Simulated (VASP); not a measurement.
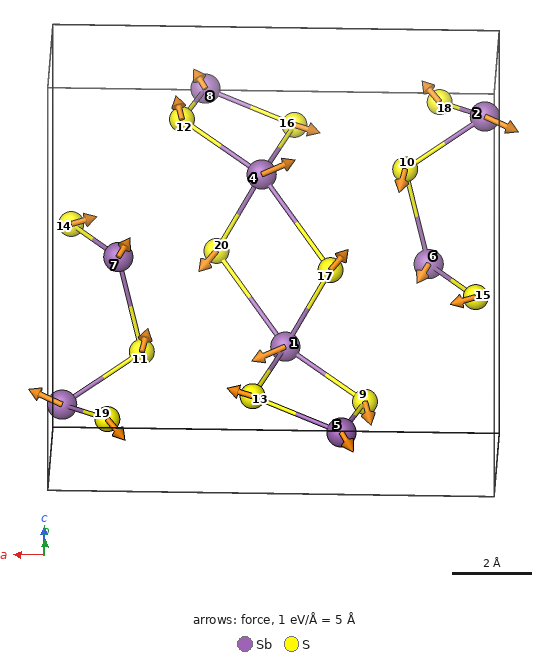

Starting geometry of a crystal of Sb₂S₃ (set up in Pnma) with the computed forces as orange arrows. The picture is a ball-and-stick view of the cell of the calculation, seen from a free direction.

The run lets cell and atoms move.

Level of theory: Kohn-Sham DFT of a periodic cell, LDA, VASP PAW LDA potentials, recommended (VASP).

The input:
```
SYSTEM = Sb2S3
PREC = Accurate ; ENCUT = 600
EDIFF = 1E-6 ; ISMEAR = 0
SIGMA = 0.03 ; LREAL = .FALSE.
LASPH = .TRUE. ; NELM = 80
ALGO = Normal ; ISIF = 3
LWAVE = .FALSE. ; LCHARG = .FALSE.
IBRION = 2 ; NSW = 90
EDIFFG = -0.01 ; KPAR = 4
```

Run as
```bash
cat potpaw_LDA.64/Sb/POTCAR potpaw_LDA.64/S/POTCAR > POTCAR
mpirun -np 4 vasp_std > vasp.out
```

> What follows when this structure is relaxed?

It isn't relaxed: the largest force vector, on Sb atoms, is 0.19 eV/Å. The final displacements follow the starting forces only in part (cosine between the two patterns 0.64). The largest moves relative to the cell, 0.096 Å, are those of Sb atoms. Largest moves by element: Sb 0.096 Å, S 0.056 Å. Cell: a 11.311 → 11.036 Å (−2.4 %), b 3.839 → 3.809 Å (−0.8 %), c 11.223 → 10.795 Å (−3.8 %). Volume −6.9 %. Near-neighbour distances that change, for instance: S–Sb 3.164 → 2.988 Å, S–Sb 3.110 → 2.968 Å, S–Sb 2.456 → 2.498 Å, S–Sb 2.518 → 2.556 Å. Among the angles between lasting bonds that change: S–Sb–S 87.6° → 84.2°, S–Sb–S 171.0° → 168.8°, S–Sb–S 98.1° → 96.1°. The space group stays Pnma (No. 62). The energy falls by 14.0 meV per atom in 19 geometry steps. The largest force component goes from 0.17 to 0.0088 eV/Å. The pressure goes from −1.76 to 0.00 GPa.

Run time: the LDA cell relaxation behind this (20 atoms in its input) needed 1.7 h on 4 MPI ranks of Intel Xeon Platinum 8559C (Emerald Rapids). The host was shared with other jobs.
